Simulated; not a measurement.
**CaTi$_{4}$Pd$_{3}$O$_{12}$: density, localisation and related maps**

Input file:

```
crystal:
  lattice:
    - [-3.7489, 3.7489, 3.7489]
    - [3.7489, -3.7489, 3.7489]
    - [3.7489, 3.7489, -3.7489]
  atoms:
    - { symbol: Ca, position: [0.0, 0.0, 0.0] }
    - { symbol: Ti, position: [0.5, 0.5, 0.5] }
    - { symbol: Ti, position: [0.0, 0.0, 0.5] }
    - { symbol: Ti, position: [0.5, 0.0, 0.0] }
    - { symbol: Ti, position: [0.0, 0.5, 0.0] }
    - { symbol: Pd, position: [0.0, 0.5, 0.5] }
    - { symbol: Pd, position: [0.5, 0.0, 0.5] }
    - { symbol: Pd, position: [0.5, 0.5, 0.0] }
    - { symbol: O, position: [0.1859, 0.2961, 0.482] }
    - { symbol: O, position: [0.8141, 0.7039, 0.518] }
    - { symbol: O, position: [0.8141, 0.2961, 0.1102] }
    - { symbol: O, position: [0.1859, 0.7039, 0.8898] }
    - { symbol: O, position: [0.482, 0.1859, 0.2961] }
    - { symbol: O, position: [0.518, 0.8141, 0.7039] }
    - { symbol: O, position: [0.1102, 0.8141, 0.2961] }
    - { symbol: O, position: [0.8898, 0.1859, 0.7039] }
    - { symbol: O, position: [0.2961, 0.482, 0.1859] }
    - { symbol: O, position: [0.7039, 0.518, 0.8141] }
    - { symbol: O, position: [0.2961, 0.1102, 0.8141] }
    - { symbol: O, position: [0.7039, 0.8898, 0.1859] }
kpoints:
  mp_grid: { grid: [4, 4, 4] }
scf:
  occupations: { method: fermi_dirac, width: 0.02 }
hamiltonian:
  xc: pbe
  pseudopotentials: { kind: paw }
output:
  forces: true
  stress: true
  populations: true
  efg:
    quadrupole_moments_barn: { Ca: -0.0408, Ti: 0.247, Pd: 0.66, O: -0.02558 }
    contact_densities: true
  write_density: true
  write_potential: true
  elf: true
  volumetric_format: npy
relax:
  f_tol: 0.02
  max_steps: 60
```

Run with:

```sh
dft run input.yaml --threads 1 --pin off --max-ram 2560MiB --backend cpu --events-out ev --progress --plain --runs-dir out
```

Below, planes, directions and counts refer to the conventional cell (a = 7.50 Å, b = 7.50 Å, c = 7.50 Å, α = 90.00°, β = 90.00°, γ = 90.00°).

The fields are those of the relaxed geometry.

Space group Im-3; computed pressure about 5 GPa in this cell; computed without spin polarisation.

All numbers below come from DFT, PBE, plane-wave PAW, default files, scalar-relativistic.

The density is the valence pseudo-density of a PAW calculation; it isn't the true density close to the nuclei.

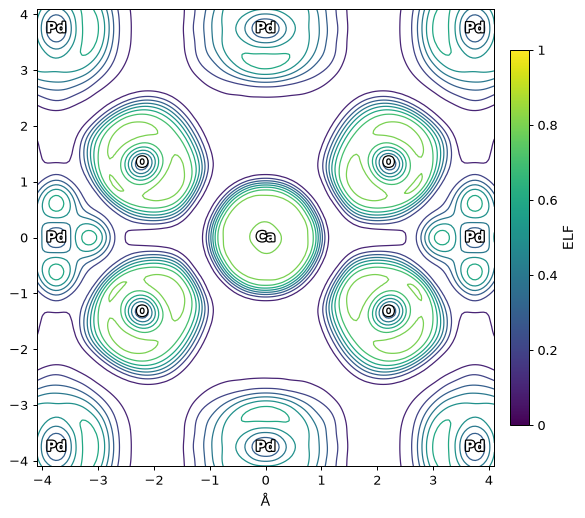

Figure 1. ELF on the (001) plane of the conventional cell.

Question: What does the map show?

Answer: The plane passes through Ca, Pd and O nuclei.
Pd–O (2.04 Å): the ELF peaks at about 0.80 in the valence shell of O, 0.6 Å from its nucleus, and is about 0.15 at the midpoint: no shared electron pair shows on this line.
Ca–O (2.58 Å): the ELF is about 0.05 at the midpoint (a largely ionic contact).
The features right at Ca and Pd lie inside the PAW spheres, where the map follows smoothed inner orbitals and isn't to be read closely.

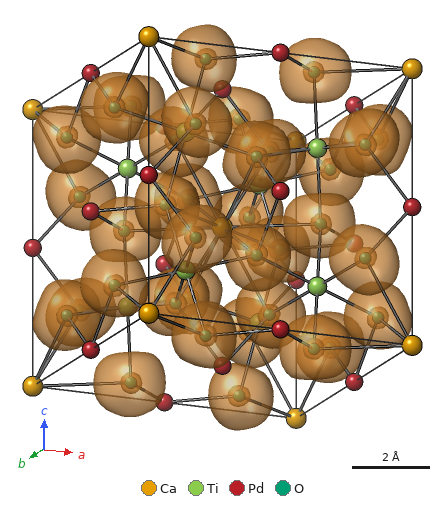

Figure 2. Isosurface of the ELF at 0.6 (orange), seen at an oblique angle. Core shells and regions of very low density are left out. Sticks mark near contacts.

Question: Where are the electrons localised?

Answer: The surface consists of 24 regions wrapped around O (the valence shell of each), counted in one cell of 40 atoms. Regions shared between cells count once.


Ti–O (1.98 Å): the ELF peaks at about 0.85 in the valence shell of O, 0.6 Å from its nucleus, and is about 0.20 at the midpoint: no localised pair shows between them.

Cost: the run behind this (20 atoms in its input) took 65 s of wall time on one thread of Arm Neoverse V1. The host was shared with other jobs. The program was a development build.
